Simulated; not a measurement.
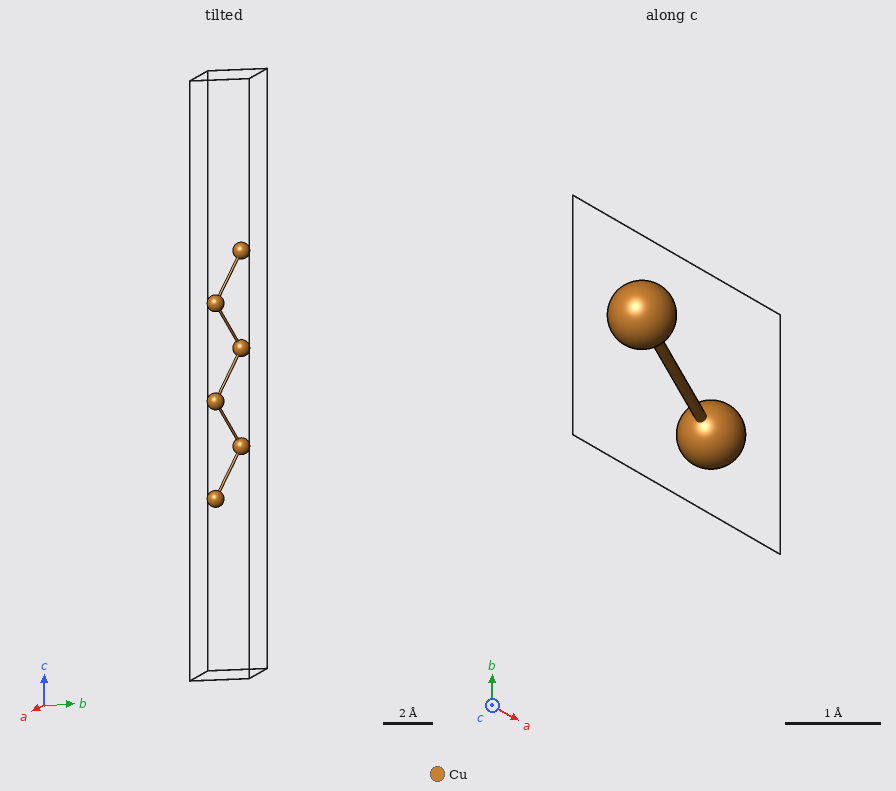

A ball-and-stick rendering, viewed slightly off an axis and along the c axis. The parallelepiped is the simulation cell.

Give a description of the structure.

The element is copper. The cell holds six atoms. Cu takes three kinds of site: 2d with nine Cu at about 2.5 Å; 2d with twelve Cu in an anticuboctahedral arrangement at about 2.5 Å; 2d with twelve Cu in an anticuboctahedral arrangement at about 2.5 Å. The contacts within bonding distance build Cu layers parallel to (001).

It goes back to a structure based on an entry of the Materials Project, from which, or from its relaxed cell, a slab was cut. The atoms were relaxed in a fixed cell with DFT PBEsol, scalar-relativistic, plane waves, PAW.

The PBEsol relaxation behind this (6 atoms in its input) took 1.8 min of wall time on one thread of Arm Neoverse V1, with a peak memory of 0.47 GiB. The host was shared, so the time is rough. The program was a development build.
